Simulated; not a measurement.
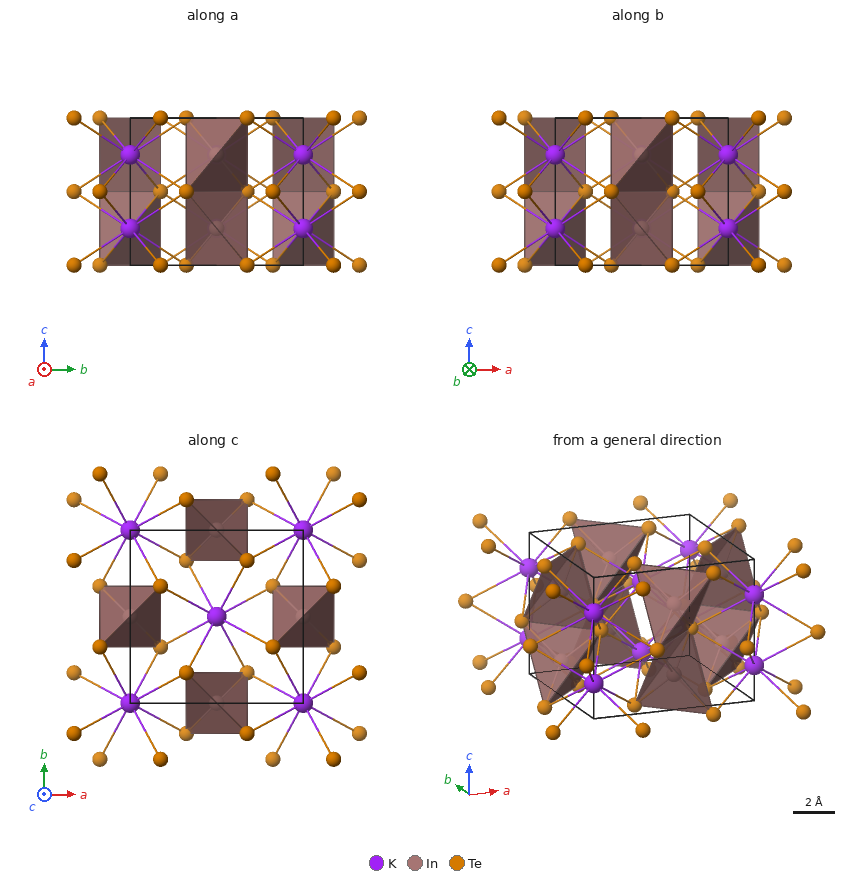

Structure drawing (polyhedral), viewed along the a axis, along the b axis, along the c axis and from a general direction. The parallelepiped is the conventional unit cell. Some atoms of the next cells are drawn as well.

Cell constants: a = 8.56 Å, b = 8.56 Å, c = 7.28 Å, α = 90.00°, β = 90.00°, γ = 90.00°.

The bonds drawn are In–Te up to 3.52 Å, K–Te up to 4.43 Å (cut-off distances).

The composition is KInTe₂.

> What are the crystal system and the lattice centring?

Body-centred tetragonal.

> Identify the space group.

I4/mcm (No. 140), with K on 4a, In on 4b and Te on 8h.

> How many neighbours does In have, and of what kind?

Four Te in a distorted tetrahedral arrangement at about 2.8 Å.

About the cell: it is a measured structure from the Crystallography Open Database, scaled to 98.7 % of the listed volume, and it is unrelaxed. It went into a calculation with the program.

Run time: a run of the calculation behind this (8 atoms in its input) took 85 s of wall time on one thread (processor not recorded). The program was a development build.
